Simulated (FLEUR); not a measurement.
## A series of single points on YbS

System: YbS (2 atoms in the cell).
Method: Kohn-Sham DFT of a periodic cell, PBEsol, all-electron, spin-polarised (FLEUR MaX-R8.1 (later development tree)).

The 7 runs differ only in the geometry, by an even scaling of the cell at fixed fractional positions. The structure derives from an entry of the Crystallography Open Database.

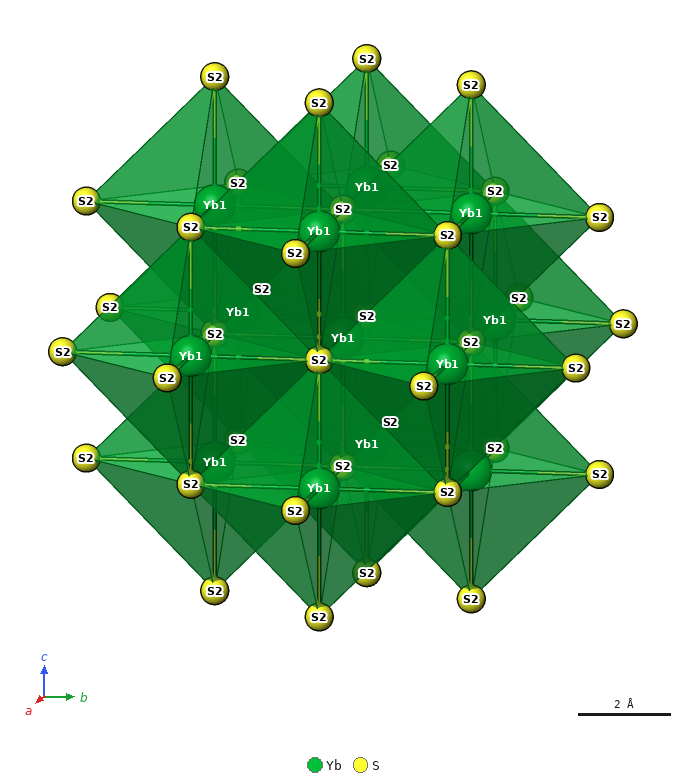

Figure 1. The structure of run 4 (polyhedral view of the cell 4 times as large as that of the calculation, set on its symmetry axes, seen at an oblique angle; polyhedra are completed across the faces of the cell; atoms are numbered from 1 in the order of the input). An atom can appear more than once, as a periodic image.

**Input of run 4**
```
<?xml version="1.0" encoding="UTF-8" standalone="no"?>
<fleurInput fleurInputVersion="0.39">
   <comment>
      YbS                                                                                                 
   </comment>
   <calculationSetup>
      <cutoffs Kmax="4.76" Gmax="14.7" GmaxXC="14.7" numbands="0"/>
      <scfLoop itmax="60" minDistance="0.00001" maxIterBroyd="15" imix="Anderson" alpha="0.05" precondParam="0.0" spinf="2.0" sdNocoIR="T"/>
      <coreElectrons ctail="T" frcor="F" kcrel="0" coretail_lmax="0"/>
      <xcFunctional name="PBEs" relativisticCorrections="F"/>
      <magnetism jspins="2"/>
      <soc l_soc="F" theta="0.0" phi="0.0" spav="F"/>
      <expertModes spex="0" secvar="F"/>
      <geometryOptimization l_f="T" forcealpha="1.0" forcemix="BFGS" epsdisp="0.0005" epsforce="0.0002"/>
      <ldaU l_linMix="F" mixParam="0.05" spinf="1.0"/>
   </calculationSetup>
   <cell>
      <bzIntegration valenceElectrons="30.0" mode="hist" fermiSmearingEnergy="0.00183747">
         <kPointListSelection listName="default-1"/>
         <!-- k-points included here -->
         <xi:include xmlns:xi="http://www.w3.org/2001/XInclude" href="kpts.xml"> </xi:include>
      </bzIntegration>
      <!-- symmetry operations included here -->
      <xi:include xmlns:xi="http://www.w3.org/2001/XInclude" href="sym.xml"> </xi:include>
      <bulkLattice scale="1.0">
         <bravaisMatrix>
            <row-1>    0.0000000000000000     5.3639876046770993     5.3639876046770993</row-1>
            <row-2>    5.3639876046770993     0.0000000000000000     5.3639876046770993</row-2>
            <row-3>    5.3639876046770993     5.3639876046770993     0.0000000000000000</row-3>
         </bravaisMatrix>
      </bulkLattice>
   </cell>
   <atomSpecies>
      <species name="Ytterbium 1.001" element="Yb" atomicNumber="70">
         <mtSphere radius="2.66" gridPoints="879" logIncrement="0.015"/>
         <atomicCutoffs lmax="10" lnonsphr="10"/>
         <electronConfig flipSpins="F">
            <coreConfig>(1s1/2) (2s1/2) (2p1/2) (2p3/2) (3s1/2) (3p1/2) (3p3/2) (4s1/2) (3d3/2) (3d5/2) (4p1/2) (4p3/2) (4d3/2) (4d5/2)</coreConfig>
            <valenceConfig>(5s1/2) (5p1/2) (5p3/2) (6s1/2) (4f5/2) (4f7/2)</valenceConfig>
         </electronConfig>
         <energyParameters s="6" p="5" d="5" f="4"/>
         <lo type="SCLO" l="0" n="5" eDeriv="0"/>
         <lo type="HELO" l="1" n="6" eDeriv="0"/>
         <lo type="HELO" l="1" n="6" eDeriv="1"/>
         <lo type="SCLO" l="2" n="5" eDeriv="2"/>
         <lo type="SCLO" l="3" n="4" eDeriv="2"/>
      </species>
      <species name="Sulfur (S)" element="S" atomicNumber="16">
         <mtSphere radius="2.06" gridPoints="705" logIncrement="0.016"/>
         <atomicCutoffs lmax="9" lnonsphr="9"/>
         <electronConfig flipSpins="F">
            <coreConfig>(1s1/2) (2s1/2) (2p1/2) (2p3/2)</coreConfig>
            <valenceConfig>(3s1/2) (3p1/2) (3p3/2)</valenceConfig>
            <stateOccupation state="(3p1/2)" spinUp="0.666667" spinDown="0.666667"/>
            <stateOccupation state="(3p3/2)" spinUp="1.333333" spinDown="1.333333"/>
         </electronConfig>
         <energyParameters s="3" p="3" d="3" f="4"/>
         <lo type="SCLO" l="0" n="3" eDeriv="2"/>
         <lo type="SCLO" l="1" n="3" eDeriv="2"/>
         <lo type="SCLO" l="2" n="3" eDeriv="2"/>
         <lo type="SCLO" l="3" n="4" eDeriv="2"/>
      </species>
   </atomSpecies>
   <atomGroups>
      <atomGroup species="Ytterbium 1.001">
         <relPos label="                   1">1.000/2.000 1.000/2.000 1.000/2.000</relPos>
         <force calculate="T" relaxXYZ="TTT"/>
      </atomGroup>
      <atomGroup species="Sulfur (S)">
         <relPos label="                   2">.0000000000 .0000000000 .0000000000</relPos>
         <force calculate="T" relaxXYZ="TTT"/>
      </atomGroup>
   </atomGroups>
   <output dos="F" band="F" slice="F">
      <checks vchk="F" cdinf="F"/>
      <bandDOS minEnergy="-.5*Htr" maxEnergy="0.5*Htr" sigma="0.015" storeEVData="T"/>
      <vacuumDOS vacdos="F" integ="F" star="F" nstars="0" locx1="0.0" locy1="0.0" locx2="0.0" locy2="0.0" nstm="0" tworkf="0.0"/>
      <unfoldingBand unfoldBand="F" supercellX="1" supercellY="1" supercellZ="1"/>
      <plotting iplot="0" polar="F">
         <plot TwoD="T" vec1="  1.0  0.0  0.0" vec2="  0.0  1.0  0.0" vec3="  0.0  0.0  1.0" zero="  0.0  0.0  0.0" file="plot"/>
      </plotting>
      <chargeDensitySlicing numkpt="0" minEigenval="0.0" maxEigenval="0.0" nnne="0" pallst="F"/>
      <specialOutput eonly="F"/>
      <moessbauerParams electricFieldGradient="T" isomerShift="T" coreHyperfine="T" valenceHyperfine="T"/>
      <magneticCircularDichroism mcd="F" energyLo="-10.0" energyUp="0.0"/>
   </output>
  <!-- We include the file relax.xml here to enable relaxations (see documentation) -->
  <xi:include xmlns:xi="http://www.w3.org/2001/XInclude" href="relax.xml"> <xi:fallback/> </xi:include>
</fleurInput>
```

Command:
```bash
inpgen -f crystal.txt -profile fastHighL; fleur_MPI -warn_only
```

Lattice vectors (Å) and fractional positions of run 4:
```
   0.000000    2.838500    2.838500
   2.838500    0.000000    2.838500
   2.838500    2.838500    0.000000
Yb  0.500000  0.500000  0.500000
S   0.000000  0.000000  0.000000
```

Run 2 has the same physical settings and fractional positions; its lattice vectors (Å) are:
```
   0.000000    2.800137    2.800137
   2.800137    0.000000    2.800137
   2.800137    2.800137    0.000000
```

**Results, with one run withheld**

```tsv
run	volume per atom (Å³)	free energy per atom, from the lowest run given (meV)
1	21.498	0.00
2	21.955	?
3	22.413	24.66
4	22.870	41.20
5	23.327	60.12
6	23.785	81.15
7	24.242	104.03
```

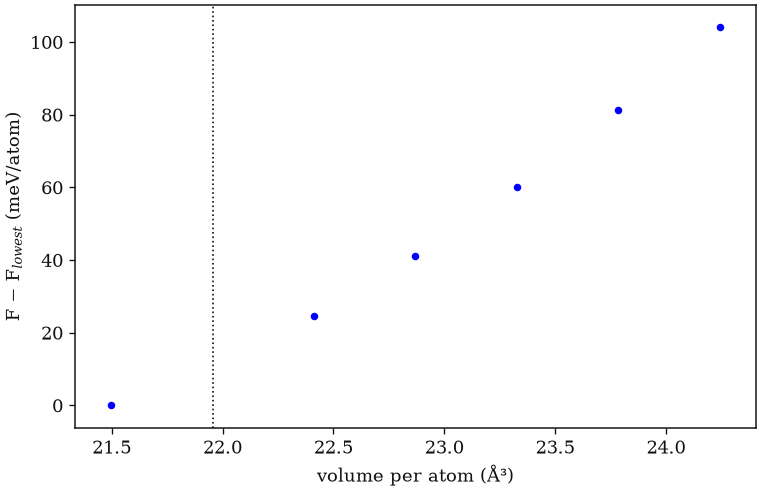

Figure 2. Free energy per atom of the runs given; the dotted line marks run 2.

What should run 2 give?

A cubic polynomial in V^(−2/3) (the Birch–Murnaghan form), fitted to the 6 runs given, misses them by at most 0.02 meV per atom. With x = V^(−2/3) − 0.12367 Å⁻², it reads F = 46.083 − 11230 x + 5.4086e+05 x² + 1.1105e+06 x³ (meV per atom). At run 2 it gives 10.79 meV per atom, and the run itself gives 10.81. The fit has no minimum inside this range.

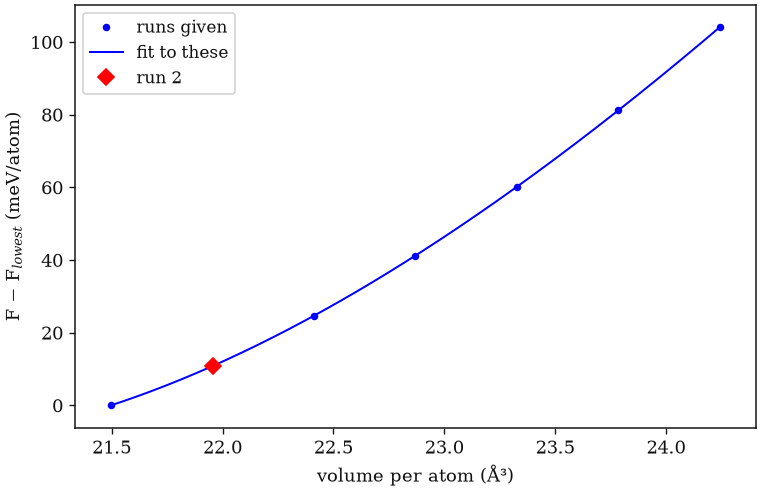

Figure 3. The fit and the withheld run.

**Output (run 2)**
```
Welcome to FLEUR        (www.flapw.de)
      MaX-Release 8.1          (www.max-centre.eu)

 ========== k-point set info ==========
 Selected k-point list: default-1
 k-point list type: mesh
 8 x 8 x 8
 Number of k points: 29

 ------------Calculation Setup---------------------------
 Number of MPI-tasks      :            1
 Number of PE/node        :            1
 Number of OMP-threads    :            1
 Most efficient MPI parallelization for:
           1          29
 Additional eigenvalue parallelization possible
 Number of basis functions:          630
 Approximate size of matrices (H+S) per k-point:         0.006 GB
 --------------------------------------------------------

 Iteration:     1   Distance:      63.68591779 me/bohr^3

 Iteration:     2   Distance:       6.75341101 me/bohr^3

 Iteration:     3   Distance:       6.46019128 me/bohr^3

 Iteration:     4   Distance:       4.24060159 me/bohr^3

 Iteration:     5   Distance:       2.38517352 me/bohr^3

 Iteration:     6   Distance:       8.03956432 me/bohr^3

 Iteration:     7   Distance:       1.38258191 me/bohr^3

 Iteration:     8   Distance:       1.53257498 me/bohr^3

 Iteration:     9   Distance:       0.14799439 me/bohr^3

 Iteration:    10   Distance:       0.13272498 me/bohr^3

 Iteration:    11   Distance:       0.07301584 me/bohr^3

 Iteration:    12   Distance:       0.01201122 me/bohr^3

 Iteration:    13   Distance:       0.00198261 me/bohr^3

 Iteration:    14   Distance:       0.00031538 me/bohr^3

 Iteration:    15   Distance:       0.00037413 me/bohr^3

 Iteration:    16   Distance:       0.00016026 me/bohr^3

 Iteration:    17   Distance:       0.00005166 me/bohr^3

 Iteration:    18   Distance:       0.00001389 me/bohr^3

 Iteration:    19   Distance:       0.00000517 me/bohr^3

 ********************************************************************
 Run finished successfully
 Stop message:
   all done
 ********************************************************************
```

Wall times with 2 atoms in the input: PBEsol equation of state (6 runs), 2.2 to 2.7 min each; PBEsol single point, 3.5 min. They ran on one thread of Arm Neoverse V2. This isn't a like-for-like benchmark. The hosts were shared with other jobs, which can slow a run.
